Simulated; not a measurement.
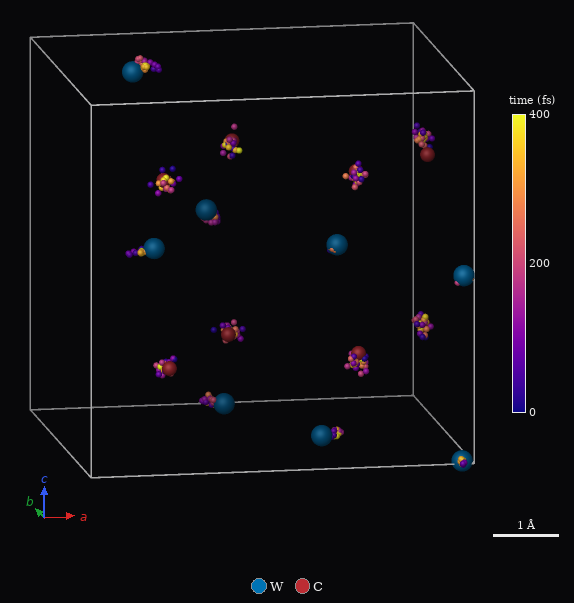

A Born-Oppenheimer molecular dynamics run of a 16-atom cell of WC, 400 fs long. It starts from the last geometry of an earlier run, with fresh velocities. Dots mark each atom's position at evenly spaced times, coloured by time; spheres stand at the starting positions. Seen slightly off an axis in the simulation cell.

Level of theory: DFT PBE-D3(BJ), scalar-relativistic, plane waves, PAW. Run with plane-wave cutoff 420 eV; k-point mesh 2 × 3 × 2; Fermi-Dirac smearing 0.17 eV; low-accuracy preset; volume 1.15 times that of the reference cell; Langevin thermostat (NVT); set temperature 1600 K, then to 300 K over 300 steps, then to 300 K over 100 steps; time step 1 fs; friction 0.02 per fs.

Describe the motion.

In the second half of the run the atoms are, in the root-mean-square, this far from where they began (common drift taken out): C 0.22 Å, W 0.19 Å. That is small against the typical shortest distance between atoms in the first frame, about 2.1 Å: the atoms vibrate about their sites and the arrangement holds. Under the programmed temperature the kinetic temperature goes from 1715 K (first eighth) to 356 K (last eighth), with a peak of 2092 K. The potential energy in the second half lies on average 161 meV per atom below the first frame. The first frame is far from relaxed (forces up to 4.6 eV/Å), so much of the motion is the structure settling.

Limits of the set-up: the k-point mesh may be coarse for a cell with partly filled bands; the program's low-accuracy preset was used.

PAW datasets: the set soft_1.

Run time: a run of the PBE-D3(BJ) dynamics calculation behind this (16 atoms in its input) took 34 min of wall time on 2 threads of Arm Neoverse V1. Command: `dft run input.yaml --threads 2 --pin off --max-ram 5120MiB --backend cpu --events-out ev --progress --plain --runs-dir out`. The host was shared, and the program was a development build.
